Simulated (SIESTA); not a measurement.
## BeSe: 7 runs along one coordinate

System: BeSe (F-43m, 2 atoms in the cell).
Method: Kohn-Sham DFT of a periodic cell, LDA, PseudoDojo 0.4 standard, converted to PSML, no spin polarisation (SIESTA 5.4.2).

The 7 runs differ only in the geometry, by an even scaling of the cell at fixed fractional positions. The structure derives from an entry of the Crystallography Open Database.

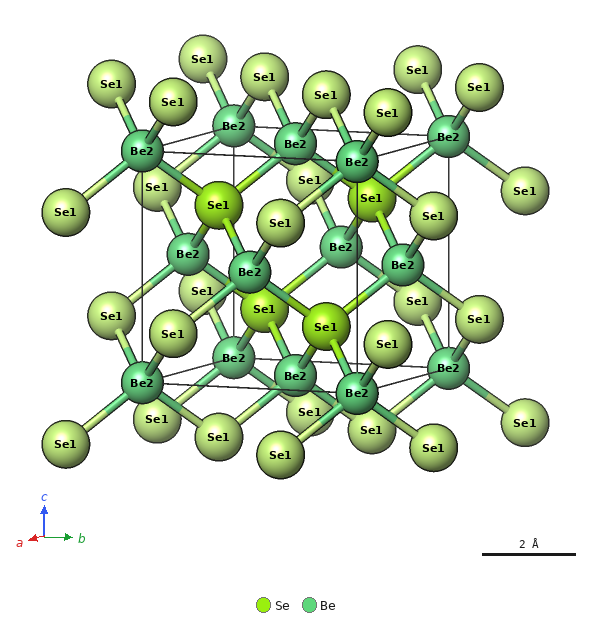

Figure 1. The structure of run 4 (ball-and-stick view of the cell 4 times as large as that of the calculation, set on its symmetry axes, seen slightly off an axis; neighbours outside the cell are drawn fainter; atoms are numbered from 1 in the order of the input). An atom can appear more than once, as a periodic image.

**Input of run 4**
```
SystemName                      BeSe
SystemLabel                     BeSe
NumberOfSpecies                 2
NumberOfAtoms                   2
%block ChemicalSpeciesLabel
  1  34 Se
  2   4 Be
%endblock ChemicalSpeciesLabel

LatticeConstant                 1.0 Ang
%block LatticeVectors
     0.0000000000     2.5350000000     2.5350000000
     2.5350000000     0.0000000000     2.5350000000
     2.5350000000     2.5350000000     0.0000000000
%endblock LatticeVectors
AtomicCoordinatesFormat         Fractional
%block AtomicCoordinatesAndAtomicSpecies
     0.7500000000     0.7500000000     0.7500000000  1  Se
     0.0000000000     0.0000000000     0.0000000000  2  Be
%endblock AtomicCoordinatesAndAtomicSpecies

%block kgrid.MonkhorstPack
    9   0   0  0.0
    0   9   0  0.0
    0   0   9  0.0
%endblock kgrid.MonkhorstPack
XC.Functional                   LDA
XC.Authors                      PW92
PAO.BasisSize                   DZP
PAO.EnergyShift                 0.003 Ry
Mesh.Cutoff                     800 Ry
OccupationFunction              FD
ElectronicTemperature           0.05 eV
MaxSCFIterations                120
SCF.MustConverge                false
SCF.Mixer.Method                Pulay
SCF.Mixer.Weight                0.25
SCF.Mixer.History               8
SCF.DM.Tolerance                5.0e-05
SCF.H.Tolerance                 1.0e-03 eV
WriteForces                     true
Charge.Mulliken                 end
%block PAO.PolarizationScheme
  Be non-perturbative
%endblock PAO.PolarizationScheme
%block PAO.Basis
  Se 4
  n=4 0 2
    5.129 0.000
  n=4 1 2
    6.695 0.000
  n=3 2 2
    2.657 0.000
  n=4 2 1
    6.695
  Be 3
  n=1 0 2
    2.122 0.000
  n=2 0 2
    8.844 0.000
  n=2 1 1
    8.844
%endblock PAO.Basis
```

Command:
```bash
siesta BeSe.fdf > BeSe.out 2>&1
```

Run 5 differs from it as follows:
```diff
-     0.0000000000     2.5350000000     2.5350000000
-     2.5350000000     0.0000000000     2.5350000000
-     2.5350000000     2.5350000000     0.0000000000
+     0.0000000000     2.5517885687     2.5517885687
+     2.5517885687     0.0000000000     2.5517885687
+     2.5517885687     2.5517885687     0.0000000000
```

**Results, with one run withheld**

| run | volume per atom (Å³) | free energy per atom, from the lowest run given (meV) | pressure (GPa) | gap on the mesh (eV) |
| --- | --- | --- | --- | --- |
| 1 | 15.313 | 27.98 | 7.95 | 2.63 |
| 2 | 15.639 | 14.25 | 5.64 | 2.67 |
| 3 | 15.965 | 5.06 | 3.46 | 2.71 |
| 4 | 16.290 | 0.00 | 1.55 | 2.74 |
| 5 | 16.616 | ? | ? | ? |
| 6 | 16.942 | 0.87 | −1.82 | 2.81 |
| 7 | 17.268 | 6.14 | −3.33 | 2.84 |

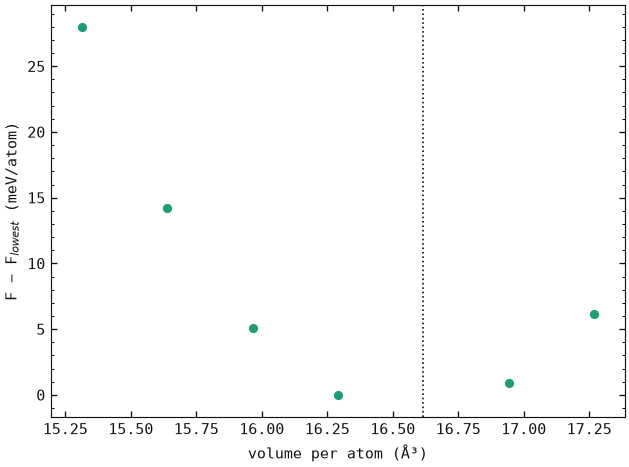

Figure 2. Free energy per atom of the runs given; the dotted line marks run 5.

Fit the runs given and predict run 5.

A cubic polynomial in V^(−2/3) (the Birch–Murnaghan form), fitted to the 6 runs given, misses them by at most 0.01 meV per atom. With x = V^(−2/3) − 0.15611 Å⁻², it reads F = 0.8583 + 1923.9 x + 4.245e+05 x² − 4.3373e+05 x³ (meV per atom). At run 5 it gives −1.28 meV per atom, and the run itself gives −1.27. The slope of the fit gives a pressure −dF/dV of −0.24 GPa there, and the run prints −0.22 GPa. The fit has its minimum at 16.571 Å³ per atom, where V d²F/dV² gives 87 GPa: the bulk modulus at this level, since symmetry fixes the shape and the positions. The gap on the mesh goes, without turning, from 2.63 eV in run 1 to 2.84 eV in run 7; run 5 has 2.78 eV. These are gaps of this functional on this mesh, which can miss the band edges; they aren't the measured gap.

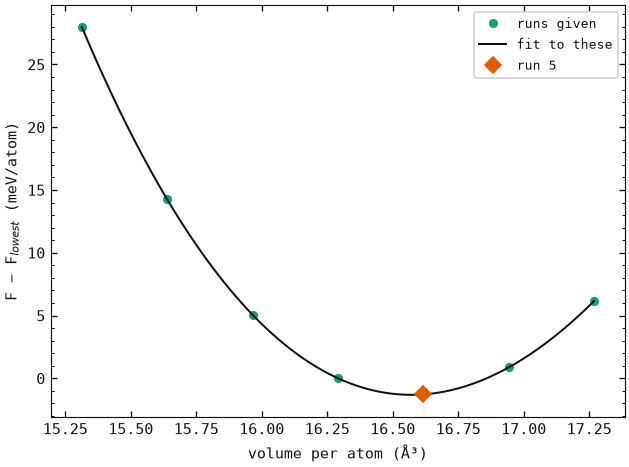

Figure 3. The fit and the withheld run.

**Some lines of the output (run 5)**
```
[...]
outcell: Cell volume (Ang**3)        :     33.2326
stepf: Fermi-Dirac step function
siesta: Etot    =     -3674.060107
siesta: FreeEng =     -3674.060107
        iscf     Eharris(eV)        E_KS(eV)     FreeEng(eV)     dDmax    Ef(eV) dHmax(eV)
siesta: E_KS(eV) =            -3674.6203
siesta: E_KS - E_eggbox =     -3674.6203
siesta: Etot    =     -3674.620309
siesta: FreeEng =     -3674.620309
siesta:         Fermi =      -7.007215
siesta: Cell volume =         33.232580 Ang**3
    Orbital volume contribution        =           1.941743 eV
```

Notes: Points of doubt noted for this run: mulliken charges of long orbitals. With a small basis of atomic orbitals these values can differ much from converged plane-wave results.

Timing: 7 timed runs behind this (LDA single point; inputs of 2 atoms) needed 67 to 90 s of wall time each (median 79 s), on one thread of Intel Xeon at 2.5 GHz (Skylake/Cascade Lake). The hosts were shared with other jobs.
